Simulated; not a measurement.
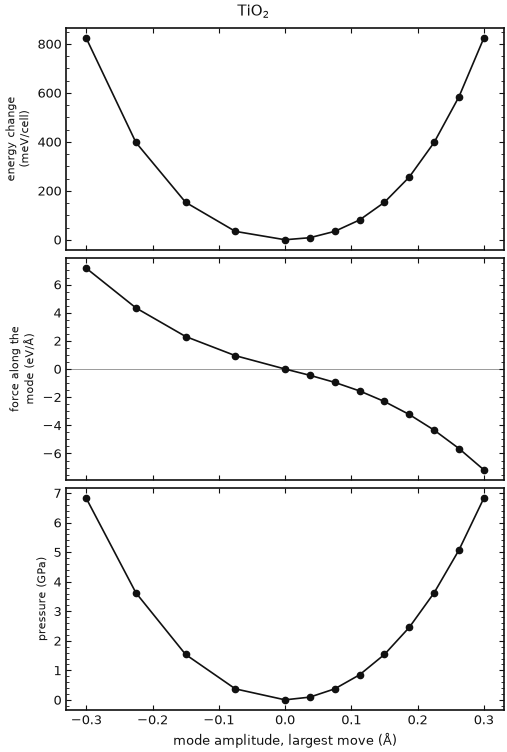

The plot gives the computed energy change, force along the mode and pressure against mode amplitude for TiO₂, space group I4_1/amd (No. 141).

The given structure:
```
CELL_PARAMETERS angstrom
2.68476 -2.68476 -0.02016
2.68476 2.68476 -0.02016
-2.64856 0.00000 4.85010
ATOMIC_POSITIONS crystal
Ti 0.12499 0.87501 0.25000
Ti 0.87501 0.12499 0.75000
O 0.33113 0.08113 0.66227
O 0.66887 0.91887 0.33773
O 0.91887 0.66887 0.83773
O 0.08113 0.33113 0.16227
```

Displacement pattern for amplitude 1 (x, y, z for each atom, in the order of the cell):
```
atom      x      y      z
 Ti1  -0.71  -0.71   0.01
 Ti2   0.71   0.71  -0.01
  O3   0.40   0.40   0.00
  O4  -0.40  -0.40   0.00
  O5   0.14   0.14   0.00
  O6  -0.14  -0.14   0.00
```

How it was computed, with an electronic-structure code: a normal mode of the cell frozen into a crystal at growing amplitude, by plane-wave density functional theory with PAW datasets, free energies less that of the undisturbed cell, pressure positive in compression; scalar-relativistic. Level: r2SCAN+U, no spin polarisation.

```tsv
setting	value
wave cutoff	500 eV
k mesh	6×6×6
occupations	Gaussian
smearing width	0.05 eV
k shift	(0, 0, 0) (mesh steps)
start	relaxed
```

The points at mode amplitude −0.225, −0.075, 0.15 and 0.3 follow from computed ones by symmetry.

Q: Is the starting structure at a minimum along this coordinate?

A: Yes: the energy rises on both sides of the starting structure, which is therefore a minimum along this path.

Q: How does the force along the mode vary with mode amplitude?

A: It falls from 7.2 eV/Å at mode amplitude −0.3000 Å to −7.2 eV/Å at 0.3000 Å, and changes sign near 0.000 Å.

Q: How does the pressure vary with mode amplitude?

A: It goes from 6.823 GPa at mode amplitude −0.3000 Å to 6.823 GPa at 0.3000 Å, not monotonically, with a low of 0.004 GPa at 0.0000 Å.

Q: What does the calculation give for the harmonic force constant k (E = k x²/2 near the start)?

A: 11.7 eV/Å².

Timing: 9 of the runs behind this (r2SCAN+U single point; inputs of 6 atoms) took 15 to 25 s of wall time each (median 21 s), on 2 threads of Arm Neoverse V2. Launch command: `dft run input.yaml --threads 2 --pin off --max-ram 5120MiB --backend cpu --events-out ev --progress --plain --runs-dir out`. The hosts were shared, so the times are rough. The program was a development build.
